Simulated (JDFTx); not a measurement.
## Energy of PbI2 along an even scaling of the cell

System: PbI2 (3 atoms in the cell).
Method: Kohn-Sham DFT of a periodic cell, PBEsol, PseudoDojo-SR-PBEsol-0.4.1-standard, no spin polarisation (JDFTx 1.7.0 (patched build)).

The 7 runs differ only in the geometry, by an even scaling of the cell at fixed fractional positions. The structure derives from an entry of the Crystallography Open Database.

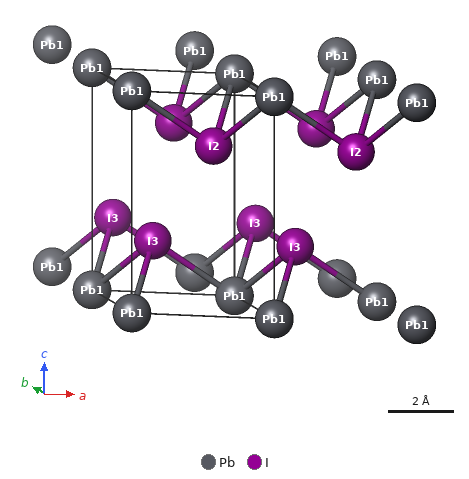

Figure 1. The structure of run 4 (ball-and-stick view of the cell of the calculation, repeated 2 × 2 × 1, seen slightly off an axis; atoms are numbered from 1 in the order of the input). An atom can appear more than once, as a periodic image.

## Input of run 4
```
lattice \
    8.6077024977    -4.3038512488     0.0000000000 \
    0.0000000000     7.4544890311     0.0000000000 \
    0.0000000000     0.0000000000    13.1846191715
coords-type Lattice
ion Pb     0.0000000000     0.0000000000     0.0000000000 1
ion I      0.6666666667     0.3333333333     0.7350000000 1
ion I      0.3333333333     0.6666666667     0.2650000000 1

ion-species pseudo/Pb.upf
ion-species pseudo/I.upf
elec-cutoff 35 280
elec-ex-corr gga-PBEsol
kpoint-folding 7 7 4
elec-smearing Fermi 0.0018374661
elec-n-bands 21
electronic-SCF nIterations 100 energyDiffThreshold 1e-09
electronic-minimize nIterations 30 energyDiffThreshold 1e-7
forces-output-coords Cartesian

dump-name run.$VAR
dump End Ecomponents EigStats BandEigs Kpoints Forces Stress
```

Command:
```bash
jdftx -c 1 -i PbI2.in -o PbI2.out
```

Run 6 differs from it as follows:
```diff
-    8.6077024977    -4.3038512488     0.0000000000 \
-    0.0000000000     7.4544890311     0.0000000000 \
-    0.0000000000     0.0000000000    13.1846191715
+    8.7209747308    -4.3604873654     0.0000000000 \
+    0.0000000000     7.5525856625     0.0000000000 \
+    0.0000000000     0.0000000000    13.3581208995
```

## Results, with one run withheld

| run | volume per atom (Å³) | free energy per atom, from the lowest run given (meV) | pressure (GPa) | gap on the mesh (eV) |
| --- | --- | --- | --- | --- |
| 1 | 39.281 | 16.08 | 2.07 | 2.05 |
| 2 | 40.117 | 7.21 | 1.33 | 2.08 |
| 3 | 40.953 | 1.98 | 0.67 | 2.10 |
| 4 | 41.788 | 0.00 | 0.09 | 2.12 |
| 5 | 42.624 | 0.92 | −0.44 | 2.14 |
| 6 | 43.460 | ? | ? | ? |
| 7 | 44.296 | 10.26 | −1.33 | 2.17 |

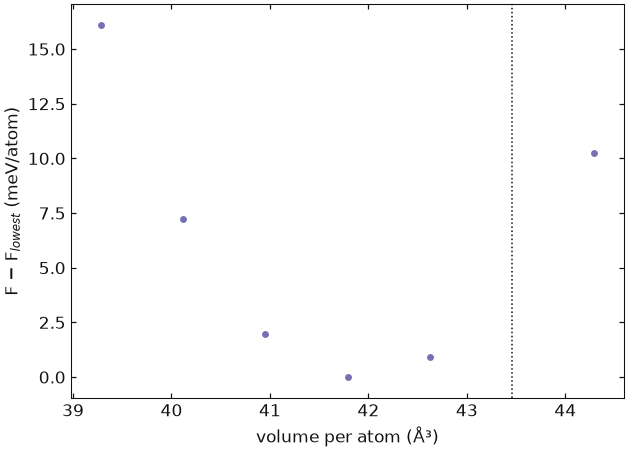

Figure 2. Free energy per atom of the runs given; the dotted line marks run 6.

Estimate the energy of run 6 from the others.

A cubic polynomial in V^(−2/3) (the Birch–Murnaghan form), fitted to the 6 runs given, misses them by under 0.01 meV per atom. With x = V^(−2/3) − 0.08349 Å⁻², it reads F = 0.4298 + 1486.7 x + 1.1816e+06 x² + 4.6776e+06 x³ (meV per atom). At run 6 it gives 4.43 meV per atom, and the run itself gives 4.43. The slope of the fit gives a pressure −dF/dV of −0.90 GPa there, and the run prints −0.91 GPa. The fit has its minimum at 41.927 Å³ per atom, where V d²F/dV² gives 27.3 GPa. Cell shape and fractional positions are held, so this is the stiffness under even scaling; the relaxed bulk modulus wasn't computed and can be far lower in a crystal of layers, chains or molecules like this one. The gap on the mesh goes, without turning, from 2.05 eV in run 1 to 2.17 eV in run 7; run 6 has 2.16 eV. These are gaps of this functional on this mesh, which can miss the band edges; they aren't the measured gap.

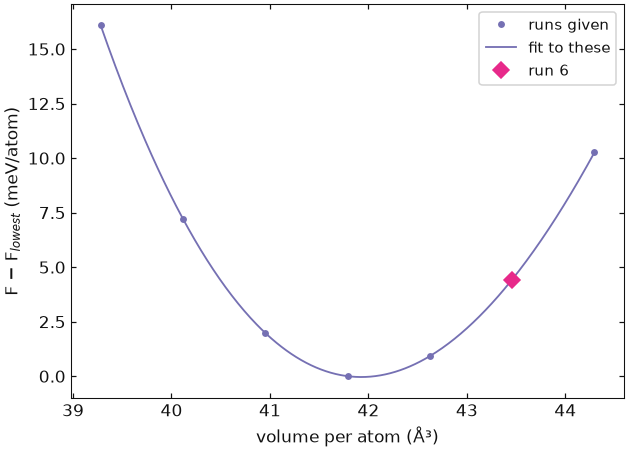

Figure 3. The fit and the withheld run.

## Some lines of the output (run 6)
```
[...]
unit cell volume = 879.845
     Etot =      -83.7409597530121772
        F =      -83.7409597530130014
	HOMO-LUMO gap: +0.079250
	Optical gap  : +0.079250 at state 2 ( [ +0.000000 +0.000000 +0.500000 ] spin 0 )
```

Notes: Spin–orbit coupling is left out, which matters for Pb.

Timing: 7 timed runs behind this (PBEsol equation of state; inputs of 3 atoms) needed 3.4 to 3.8 min of wall time each (median 3.7 min), on one thread of Arm Neoverse V1. The hosts were shared, so the times are rough.
